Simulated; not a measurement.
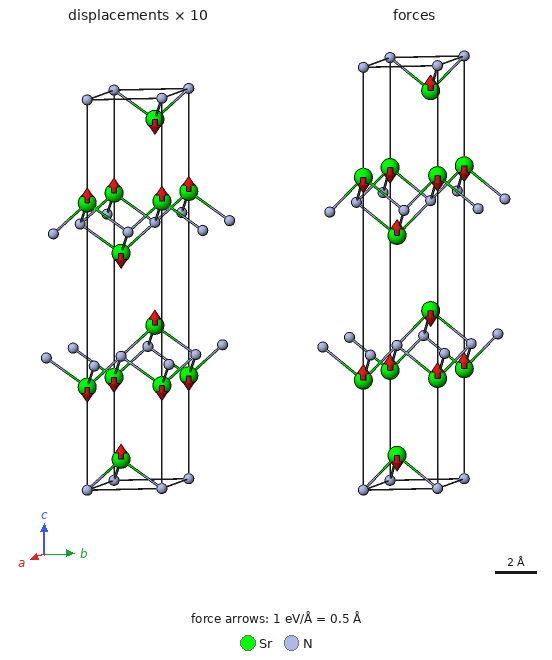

Left: a symmetric starting cell of Sr$_{2}$N, with red arrows for the displacements applied to it (without the part that the change of the cell carries along). Right: the displaced structure with the computed forces. Besides, the cell is strained by +8.3 % along c and −0.7 % across it (volume +6.9 %). Style: ball-and-stick. Shown: the conventional cell (3 times the calculation's cell), slightly off an axis. Lengths and directions refer to the drawn axes.

Theory: DFT PBE, scalar-relativistic, plane waves, PAW. Set-up: plane-wave cutoff 420 eV; k-point mesh 15 × 15 × 15; occupations gaussian; smearing width 0.1 eV; no spin polarisation.

**Describe the distortion and the response.**

The Sr atoms are displaced by 0.08 Å relative to the cell. No relaxation follows. The starting cell wasn't computed here and needn't be at equilibrium, so the pressure needn't be due to the change alone. The pressure is −1.7 GPa (not all of it need come from the change, since the unchanged cell can be under pressure at this level too). The principal stresses (compression positive) are −7.7 GPa along c and 1.4 GPa across it. The largest forces, 1.7 eV/Å, act on 2 Sr atoms of the calculation's cell. The forces point straight back along the displacements (cosine −1.00). Among the bonded contacts that change: N–Sr 2.563 → 2.659 Å. The space group stays R-3m (No. 166).

Timing: the PBE single point behind this (3 atoms in its input) took 53 s on one thread (processor not recorded). The command was `dft run input.yaml --threads 1 --pin off --max-ram 1331MiB --backend cpu --events-out ev --progress --plain --runs-dir out`. The program was a development build.
